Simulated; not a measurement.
## Energy of TiSi along a strain of the cell

System: TiSi (2 atoms in the cell).
Method: DFT PBEsol, scalar-relativistic, plane waves, PAW, no spin polarisation.

The 5 runs differ only in the geometry, by a strain of the cell at fixed fractional positions. Against run 3, the strain is εxx = −0.02 η, εxy = η and εyy = −0.02 η. The structure derives from a Materials Project entry.

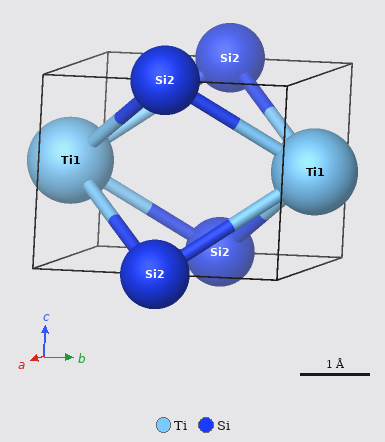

Figure 1. The structure of run 3 (ball-and-stick view of the cell of the calculation, set on other vectors, seen slightly off an axis; atoms are numbered from 1 in the order of the input). An atom can appear more than once, as a periodic image.

## Input of run 3
```yaml
crystal:
  lattice:
    - [1.77647255, -2.0835706625, 0.0]
    - [1.85588345, 2.1516773375, 0.0]
    - [0.0, 0.0, 3.803934]
  atoms:
    - { symbol: Ti, position: [0.5, 0.5, 0.0] }
    - { symbol: Si, position: [0.0, 0.0, 0.5] }
basis:
  ecutwfc: 420
kpoints:
  mp_grid: { grid: [18, 18, 12] }
hamiltonian:
  xc: pbesol
scf:
  occupations: { method: gaussian, width: 0.15 }
output:
  forces: true
  stress: true
  eigenvalues: true
```

Command:
```bash
dft run input.yaml --threads 1 --pin off --max-ram 2560MiB --backend cpu --events-out ev --progress --plain --runs-dir out
```

Lattice vectors (Å) and fractional positions of run 3:
```
   1.776473   -2.083571    0.000000
   1.855883    2.151677    0.000000
   0.000000    0.000000    3.803934
Ti  0.500000  0.500000  0.000000
Si  0.000000  0.000000  0.500000
```

Run 4 differs from it as follows:
```diff
-    - [1.77647255, -2.0835706625, 0.0]
-    - [1.85588345, 2.1516773375, 0.0]
+    - [1.7367671, -2.049517325, 0.0]
+    - [1.8955889, 2.185730675, 0.0]
```

## Results, with one run withheld

| run | strain parameter η (%) | free energy per atom, from the lowest run given (meV) | pressure (GPa) |
| --- | --- | --- | --- |
| 1 | −4.3765 | 6.44 | −4.05 |
| 2 | −0.6252 | 0.00 | −4.25 |
| 3 | 0.0000 | 2.71 | −4.17 |
| 4 | 1.8757 | ? | ? |
| 5 | 2.5009 | 23.71 | −3.48 |

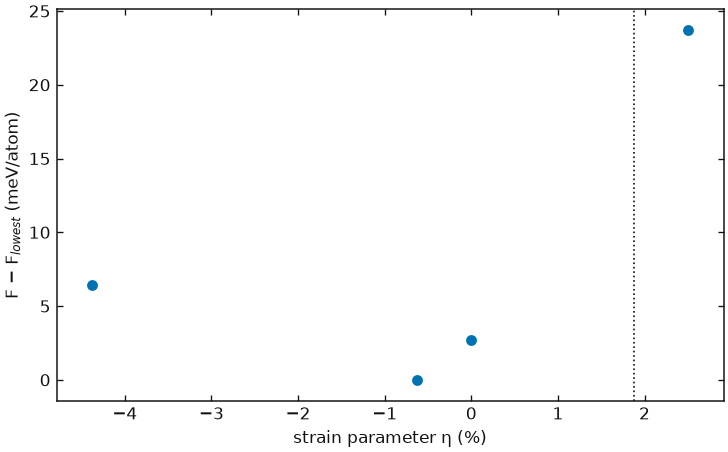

Figure 2. Free energy per atom of the runs given; the dotted line marks run 4.

What should run 4 give?

A quadratic polynomial in the coordinate, fitted to the 4 runs given, misses them by at most 0.04 meV per atom. With x = η + 0.6252, it reads F = 0.040856 + 3.3558 x + 1.3491 x² (meV per atom). At run 4 it gives 16.87 meV per atom, and the run itself gives 16.93. The fit has its minimum at η = −1.8689 %.

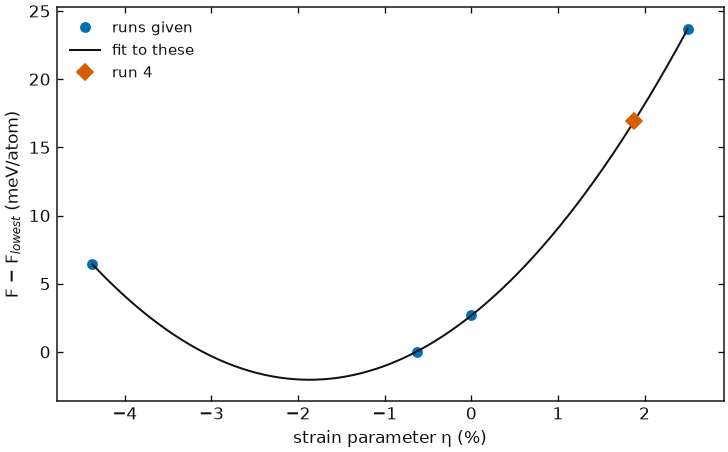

Figure 3. The fit and the withheld run.

## Output, shortened to warnings, some set-up lines, iterations and results (run 4)
```
Basis set: ecut = 420 eV, 559 PW (Γ), exchange–correlation on 36×40×54 points (8 copies of the dense FFT grid, shifted against one another)
Symmetry: 4 space group operations
k-points: 1148 of 3888
Initial density: superposition of atomic densities (neutral atoms: chi_scale 0, normalization atom), corrected by the library's trained network
[...]
SCF iter   1: F=—  HF=-3096.590587 eV  |F-HF|=—  |Δ(HF+E_count)|=         —  Δρ=6.51e-3  dr2=8.72e-3  ethr=1.77e-3  ⟨swp⟩=5.0  Hψ=73181  notcnv=0
SCF iter   2: F=—  HF=-3096.588284 eV  |F-HF|=—  |Δ(HF+E_count)|=   2.30e-3  Δρ=3.12e-3  dr2=2.03e-3  ethr=5.45e-5  ⟨swp⟩=1.2  Hψ=23496  notcnv=0
SCF iter   3: F=—  HF=-3096.587770 eV  |F-HF|=—  |Δ(HF+E_count)|=   5.13e-4  Δρ=2.44e-4  dr2=1.00e-5  ethr=1.27e-5  ⟨swp⟩=3.0  Hψ=23520  notcnv=0
SCF iter   4: F=—  HF=-3096.587746 eV  |F-HF|=—  |Δ(HF+E_count)|=   2.47e-5  Δρ=4.69e-5  dr2=8.51e-7  ethr=6.27e-8  ⟨swp⟩=2.6  Hψ=21189  notcnv=0
SCF iter   5: F=-3096.587746 eV  HF=-3096.587746 eV  |F-HF|=3.27e-9  |Δ(HF+E_count)|=   2.25e-7  Δρ=1.10e-5  dr2=2.71e-8  ethr=5.32e-9  ⟨swp⟩=2.0  Hψ=18200  notcnv=0
SCF iter   6: F=-3096.587746 eV  HF=-3096.587746 eV  |F-HF|=3.97e-10  |Δ(HF+E_count)|=   4.55e-9  Δρ=2.54e-6  dr2=1.48e-9  ethr=1.70e-10  ⟨swp⟩=1.8  Hψ=43298  notcnv=0
SCF 1 converged in 6 iterations: F = -3096.587746 eV  dr2 = 1.48e-9
SCF converged after 6 iterations
Free energy (F): -3096.587746 eV
Harris-Foulkes:  -3096.587746 eV  (|F-HF|=3.97e-10)
Internal energy: -3096.574987 eV  (E = F + TS)
E sigma→0 (E₀):  -3096.581366 eV
Entropy (-TS):   -0.012758 eV (-6.379 meV/atom)
Fermi energy:    13.286889 eV
--- Per-component energies (eV) ---
  E_band       = -128.478292
  E_kinetic    = 316.602323
  E_local      = -960.887385  (includes V_loc(G=0)·N_el)
  E_nonlocal   = 35.230494
  E_hartree    = 412.733039
  E_xc         = -153.544910
  E_vxc        = -171.206190  (∫ρ·V_xc dr)
  E_paw        = -1521.804992  (= ΣΔE_a)
  E_vpaw       = -173.682344  (= ΣTr[D̂ρ^β])
  E_aug_tail   = 0.000125  (compensation charges beyond the density's cutoff)
  E_ewald      = -1225.074627
  E_core_change = 0.170945  (= ΣΔE_core)
  E_smearing   = -0.012758  (= −TS)
  E_closure    = 0.000000  (closes the sum)
  Σ components = -3096.587746   (vs F -3096.587746, Δ=0.00e0)
--- Forces (eV/Å), atoms counted from 1 ---
  atom   1  Ti     0.00000000     0.00000000     0.00000000
  atom   2  Si     0.00000000     0.00000000     0.00000000
  max |Σ_I F_I| component: 0.00e0 eV/Å
--- Stress (GPa, compression-positive) ---
       -3.358317      -5.616121       0.000000
       -5.616119      -3.185587       0.000000
        0.000000       0.000000      -4.571872
  P = ⅓ Tr σ = -3.7053 GPa (-37.053 kbar)
```

Timing: 5 timed runs behind this (PBEsol single point; inputs of 2 atoms) took 44 to 63 s of wall time each (median 48 s), on one thread of Intel Xeon at 2.5 GHz (Skylake/Cascade Lake). The hosts were shared with other jobs. The program was a development build.
